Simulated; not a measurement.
Consider TiGe2 (slab).

Input file:

```
crystal:
  lattice:
    - [4.9859614386, 0.0, 0.0]
    - [-2.4929807193, 4.2549603205, 0.0]
    - [0.0, 0.0, 23.5528241646]
  atoms:
    - { symbol: Ti, position: [0.0, 0.5, 0.3608909038] }
    - { symbol: Ge, position: [0.6681323723, 0.8362647446, 0.3608909038] }
    - { symbol: Ge, position: [0.3318676277, 0.1637352554, 0.3608909038] }
    - { symbol: Ti, position: [0.5, 0.0, 0.4536303013] }
    - { symbol: Ge, position: [0.8318676277, 0.6637352554, 0.4536303013] }
    - { symbol: Ge, position: [0.1681323723, 0.3362647446, 0.4536303013] }
    - { symbol: Ti, position: [0.5, 0.5, 0.5463696987] }
    - { symbol: Ge, position: [0.1681323723, 0.8362647446, 0.5463696987] }
    - { symbol: Ge, position: [0.8318676277, 0.1637352554, 0.5463696987] }
    - { symbol: Ti, position: [0.0, 0.0, 0.6391090962] }
    - { symbol: Ge, position: [0.3318676277, 0.6637352554, 0.6391090962] }
    - { symbol: Ge, position: [0.6681323723, 0.3362647446, 0.6391090962] }
basis:
  ecutwfc: 420
kpoints:
  mp_grid: { grid: [7, 7, 1] }
hamiltonian:
  xc: pbe
  dispersion: d3bj
scf:
  occupations: { method: gaussian, width: 0.1 }
output:
  forces: true
  eigenvalues: true
  write_density: true
  write_potential: true
  elf: true
  volumetric_format: npy
relax:
  adjacent_minimum: "off"
  f_tol: 0.03
  max_steps: 70
  constraints: [{ sites: [0, 1, 2, 3, 4, 5] }]
efield:
  axis: 3
  dipole_correction: true
  ramp_width: 0.04
```

Command:

```sh
dft run input.yaml --threads 2 --pin off --max-ram 5120MiB --backend cpu --events-out ev --progress --plain --runs-dir out
```

The fields are those of the run's last geometry, not of the input's.

Relaxed with some atoms or directions held in place (force components of up to 0.6 eV/Å remain); computed without spin polarisation.

These are results of DFT PBE+D3(BJ), scalar-relativistic, plane waves, PAW, not measurements.

Question: Predict the valence pseudo-density and electron localisation function between the atoms.

Answer: Ti–Ge (2.56 Å): ρ at the midpoint is about 0.34 e/Å³; the ELF is about 0.40 at the midpoint.
Ge–Ge (2.71 Å): ρ is about 0.31 e/Å³ halfway; the ELF reaches about 0.55 near the midpoint.
Ti–Ge (2.72 Å): the density is about 0.27 e/Å³ at the midpoint; the ELF is about 0.40 at the midpoint.

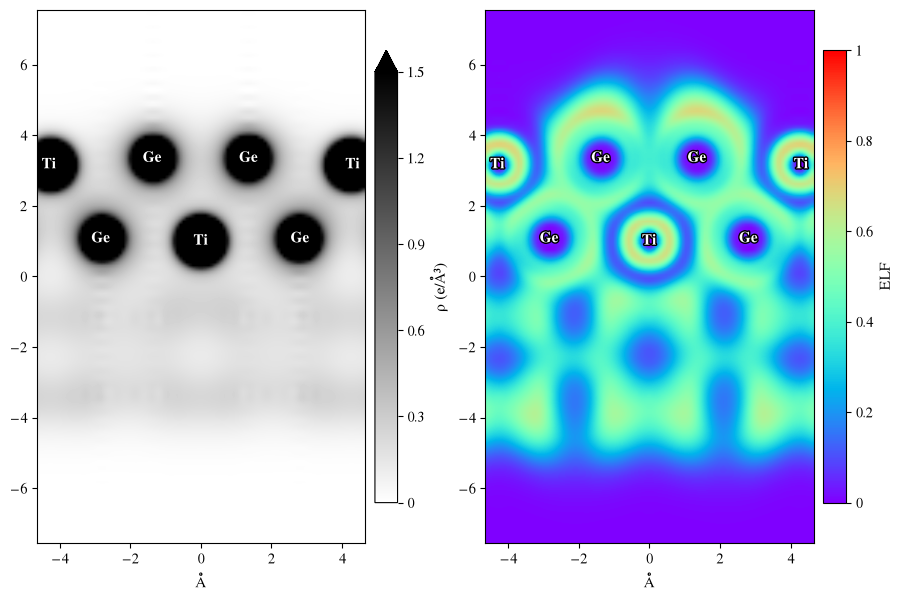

Computed valence pseudo-density and electron localisation function on the (110) plane of the calculation cell, a cut from vacuum to vacuum, in this order. 

Core electrons are frozen (PAW), and the valence fields are smoothed inside the atomic spheres.

Run time: a run of the PBE+D3(BJ) relaxation behind this (12 atoms in its input) took 4.4 min of wall time on 2 threads of Intel Xeon Platinum 8488C (Sapphire Rapids), with a peak memory of 1.4 GiB. The host was shared with other jobs. The program was a development build.
